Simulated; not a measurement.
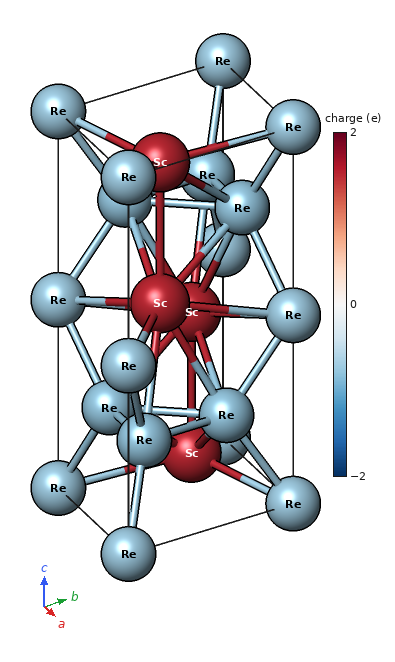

The figure gives a ball-and-stick picture of the atoms, viewed slightly off an axis. Lines trace the edges of the simulation cell. The atoms of this ScRe2 cell are coloured by their Bader charge.

Method used: unnamed code, DFT, PAW plane waves, PBE. It ran with a cutoff energy of 420 eV, an 8×8×4 mesh of k-points, Fermi-Dirac smearing of 0.1 eV, no spin polarisation.

### Give the charges by element.

Most positive: Sc; most negative: Re. Charges: about Sc +1.5 e; Re -0.8 to -0.7 e.

The model is a structure as deposited in the Crystallography Open Database, scaled to 100.3 % of the listed volume; its atoms and cell weren't optimised. An electronic-structure calculation with the program was run on it.

At this level of theory the cell isn't at rest (force components up to 1.7 eV/Å), so its distances can differ from those at equilibrium, the more so the softer the solid.

The run behind this (12 atoms in its input) needed 2.2 min on one thread of Intel Xeon 6975P-C (Granite Rapids), with a peak memory of 1.2 GiB. The host was shared, and the program was a development build.
